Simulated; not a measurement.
## Sn2Pt: an electron-density study

Space group Fm-3m; the calculation finds a residual pressure of about 3 GPa at this fixed cell.

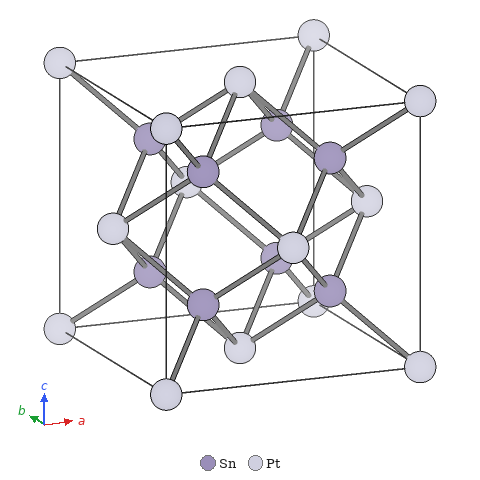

The conventional cell.

Input

```
crystal:
  lattice:
    - [0.0, 3.2125, 3.2125]
    - [3.2125, 0.0, 3.2125]
    - [3.2125, 3.2125, 0.0]
  atoms:
    - { symbol: Sn, position: [0.25, 0.25, 0.25] }
    - { symbol: Sn, position: [0.75, 0.75, 0.75] }
    - { symbol: Pt, position: [0.0, 0.0, 0.0] }
basis:
  ecutwfc: 500
  fft_grid_basis: typed
kpoints:
  mp_grid: { grid: [10, 10, 10] }
hamiltonian:
  xc: r2scan
scf:
  occupations: { method: gaussian, width: 0.05 }
output:
  forces: true
  stress: true
  eigenvalues: true
  bader: true
  write_density: true
  volumetric_format: npy
  elf: true
```

Launched as:

```sh
dft run input.yaml --threads 1 --pin off --max-ram 2560MiB --backend cpu --events-out ev --progress --plain --runs-dir out
```

The picture shows the conventional cell (a = 6.42 Å, b = 6.42 Å, c = 6.42 Å, α = 90.00°, β = 90.00°, γ = 90.00°).

Method: DFT r2SCAN, scalar-relativistic, plane waves, PAW.

Core electrons are frozen (PAW), so the maps are meaningful between the atoms, not at the nuclei.

Part 1: Bonding charge

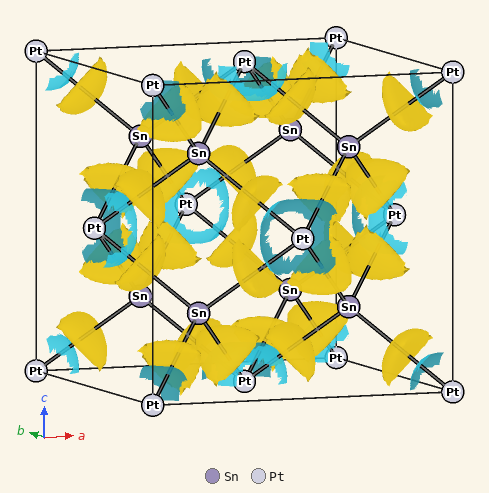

Bonding charge density, ρ(crystal) − Σ ρ(neutral atoms): yellow surfaces at +0.05 and cyan ones at −0.05 e/Å³, in the conventional cell seen slightly off an axis (the regions close to the nuclei are left out). Cores are masked to 0.9 Å (Sn) and 0.9 Å (Pt).

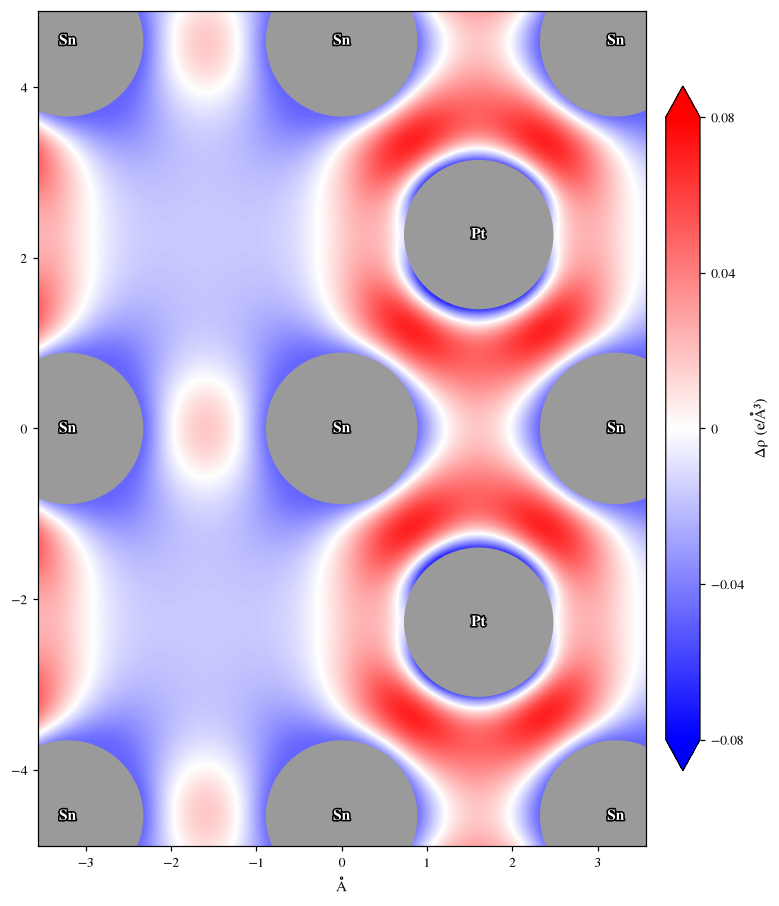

Also shown: a map on the (101) plane of the conventional cell, with grey discs over the atomic cores.

Question: Where does charge go when the atoms form this crystal?

Answer: Pt–Sn (2.78 Å): Δρ is +0.07 e/Å³ at the midpoint.
- Sn–Sn (3.21 Å): Δρ is +0.017 e/Å³ at the midpoint.
- Over the whole cell, outside the masked cores, the largest gain, 0.07 e/Å³, lies 1.4 Å from a tin nucleus and 1.4 Å from a platinum one, and the largest loss lies at the edge of the masked core of Sn.
- In all about 0.30 e an atom is rearranged against the free atoms.
- Bader charges: Sn +0.66 and Pt −1.31 e. Among metals such charges hang on how the charge between the atoms is shared out.

Part 2: Moving an atom

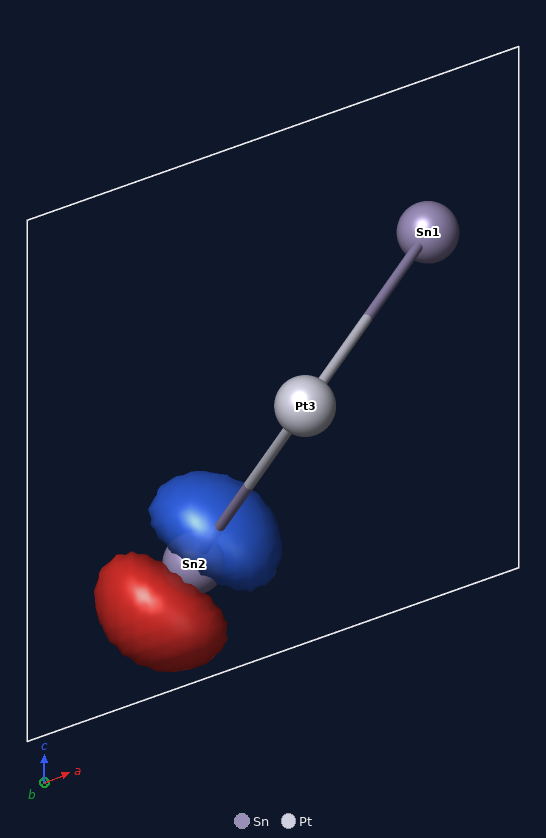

Sn2Pt: one atom of the 3-atom cell (and its periodic copies) was moved a little. Density after less density before, blue at +1 and red at −1 e/Å³, seen along the b axis; cell a = 4.54 Å, b = 4.54 Å, c = 4.54 Å, α = 60.00°, β = 60.00°, γ = 60.00°. The lobes lie largely inside the PAW sphere, where the density is a smoothed one.

Question: Which atom moved, and which way?

Answer: Sn2 moved towards the blue lobe, up and to the right in the picture. In the run the shift was 0.15 Å along [1 −1 1] in the axes of the cell drawn.

Question: What restoring force does the calculation give for this move?

Answer: The force on it changes by 1.04 eV/Å along the move, against it: a stiffness of about 6.9 eV/Å² for this sublattice shift.

Part 3: Change of volume

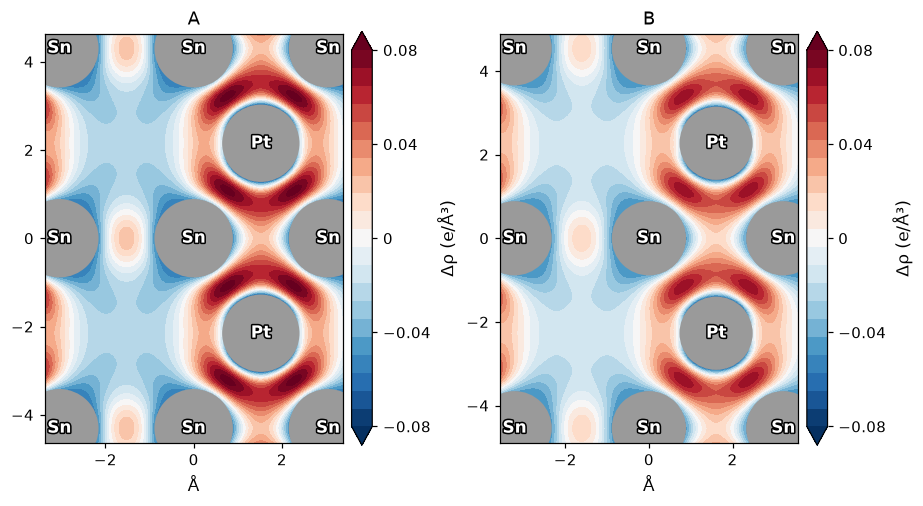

Sn2Pt: deformation density on the (110) plane of the conventional cell at two volumes, with the same fractional coordinates and one colour scale. Grey discs cover the cores.

Question: How do the two volumes compare, and how does the bonding charge respond?

Answer: B is the larger cell: A has 85 % of the volume of B.
- From B to A, Pt–Sn goes from 2.78 to 2.64 Å, and Δρ at its midpoint from +0.07 to +0.08 e/Å³.
- The pressure is 3 GPa in B and 32 GPa in A.
- The rearranged charge is 0.30 e an atom in B and 0.32 e in A.

Part 4: Putting it together

The two pressures give a mean stiffness −ΔP/Δln V of about 178 GPa over this range, with the atoms held at their fractional positions.

Run times: 22 s (base cell), 47 s (moved atom) and 23 s (scaled cell), on 1 thread of Intel(R) Xeon(R) 6975P-C (Granite Rapids), on a shared host.
